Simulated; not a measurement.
Cell and atoms:

```xyz
6
Lattice="4.9947 0.0000 0.0000 0.0000 4.9947 0.0000 0.0000 0.0000 2.7047" Properties=species:S:1:pos:R:3 pbc="T T T"
W     0.0000    0.0000    0.0000
W     2.4974    2.4974    1.3524
O     1.4002    1.4002    0.0000
O     1.0972    3.8975    1.3524
O     3.5945    3.5945    0.0000
O     3.8975    1.0972    1.3524
```

Question: Summarise the structure in words.

Answer: It has the composition WO₂. It belongs to space group P4_2/mnm (No. 136) and has a primitive tetragonal lattice. There are 6 atoms in the cell: 2 W, 4 O. W bonds to six O and two W (1.98 to 2.06 Å to O, 2.70 Å to W). Each O has three W at 1.98 to 2.06 Å. The bonds build a three-dimensional framework.

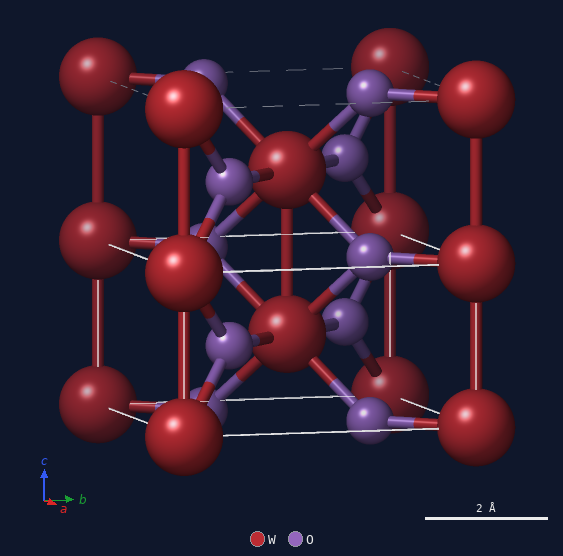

An orthographic ball-and-stick view of the structure, slightly off an axis. The structure is repeated 1×1×2 times; solid lines mark one conventional unit cell.

Its origin is a structure as deposited in the Crystallography Open Database. The geometry was optimised with DFT PBE, scalar-relativistic, plane waves, PAW.

The PBE cell relaxation behind this (6 atoms in its input) took 1.8 min of wall time on one thread of Intel Xeon Platinum 8259CL (Skylake/Cascade Lake), with a peak memory of 0.53 GiB. The host was shared, so the time is rough. The program was a development build.
